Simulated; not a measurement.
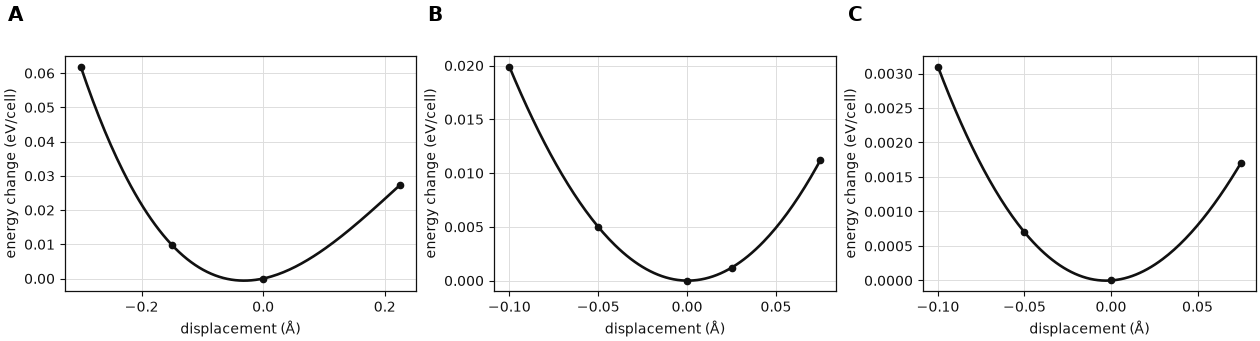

Each panel shows the energy change against displacement for one of these solids: CdS, Fm-3m (No. 225), 20.9 Å³/atom, moved element Cd, direction [1.0, 0.0, 0.0]; CdSe, Fm-3m (No. 225), 23.7 Å³/atom, moved element Se, direction [0.0, 0.0, -1.0]; NbRh, P4/mmm (No. 123), 15.4 Å³/atom, moved element Rh, direction [1.0, 0.0, 0.0].

Calculation: all atoms of one element of a crystal moved along a line, all else fixed, by plane-wave density functional theory with PAW datasets, free energies less that of the undisturbed cell, pressure positive in compression; scalar-relativistic. Level: LDA, no spin polarisation.

Q: Match the panels to the solids.

A: A is CdS (energy change from 0.0000 eV/cell to 0.0619 eV/cell); B is NbRh (energy change from 0.0000 eV/cell to 0.0199 eV/cell); C is CdSe (energy change from 0.0000 eV/cell to 0.0031 eV/cell).

For CdS, limits of the calculation: reference crystal is not relaxed.

For CdSe, limits of the calculation: reference crystal is not relaxed.

For NbRh, limits of the calculation: reference crystal is not relaxed.

Timing: 13 of the runs behind this (LDA single point; inputs of 2 atoms) needed 3.1 to 32 s of wall time each (median 16 s), on one thread (processor not recorded). Launch command: `dft run input.yaml --threads 1 --pin off --max-ram 1228MiB --backend cpu --events-out ev --progress --plain --runs-dir out`. The program was a development build.
